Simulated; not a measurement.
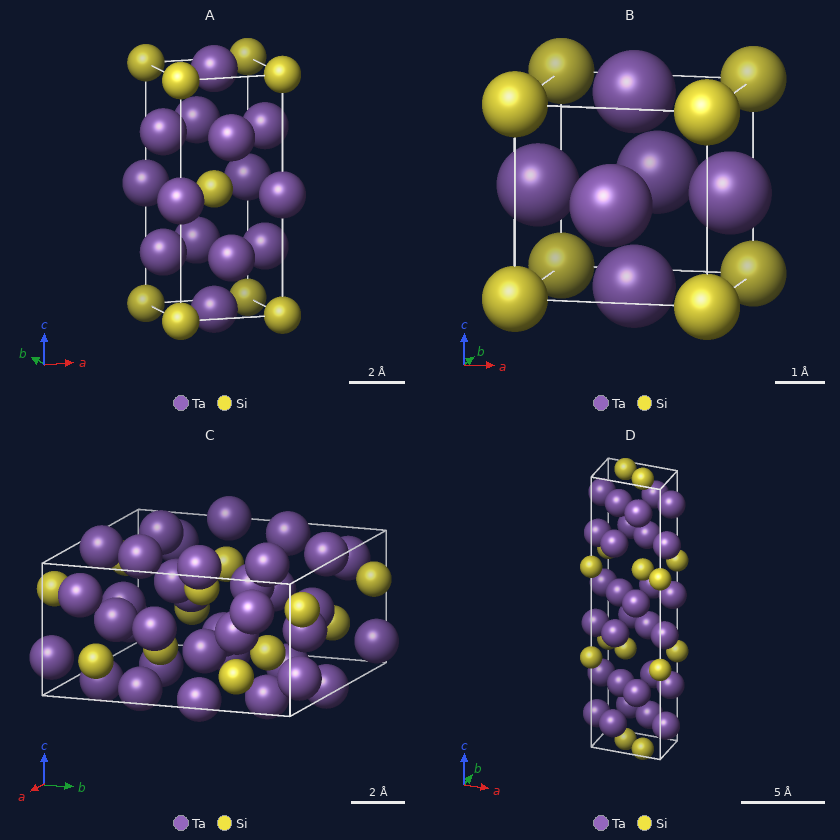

Four structures of Ta₃Si, each relaxed to rest (conventional cells in solid outline, small ones repeated, each panel with its own scale). Method: DFT PBE, scalar-relativistic, plane waves, PAW, without spin polarisation.

> Name the structure in each panel.

A: 8 atoms a cell on a body-centred tetragonal lattice, I4/mmm; B: Cu₃Au (L1₂) type, Pm-3m; C: 32 atoms a cell on a primitive tetragonal lattice, P4_2/n; D: 24 atoms a cell on a rhombohedral (trigonal R) lattice, R-3.

> Rank them by energy, lowest first.

C, then B (+292 meV/atom), A (+365 meV/atom) and D (+646 meV/atom), energies at zero smearing.

> Collect the results in a table.

| panel | structure | E − E(lowest) (meV/atom) | volume (Å³/atom) | gap (eV) |
| --- | --- | --- | --- | --- |
| C | P4_2/n | 0 | 17.0 | metal |
| B | Pm-3m | 292 | 17.0 | metal |
| A | I4/mmm | 365 | 17.1 | metal |
| D | R-3 | 646 | 18.6 | metal |

Some of these may be structure types tried for this composition rather than known phases, and the most stable form need not be among them. Gaps are taken on the k-mesh or band path of each run.

Time and hardware: 4 timed runs behind this (PBE cell relaxation; inputs of 4 to 32 atoms) took 26 s to 5.4 min of wall time each, on 1 to 4 threads of Intel Xeon 6975P-C (Granite Rapids), where recorded. Some hosts were shared, and the program was a development build.
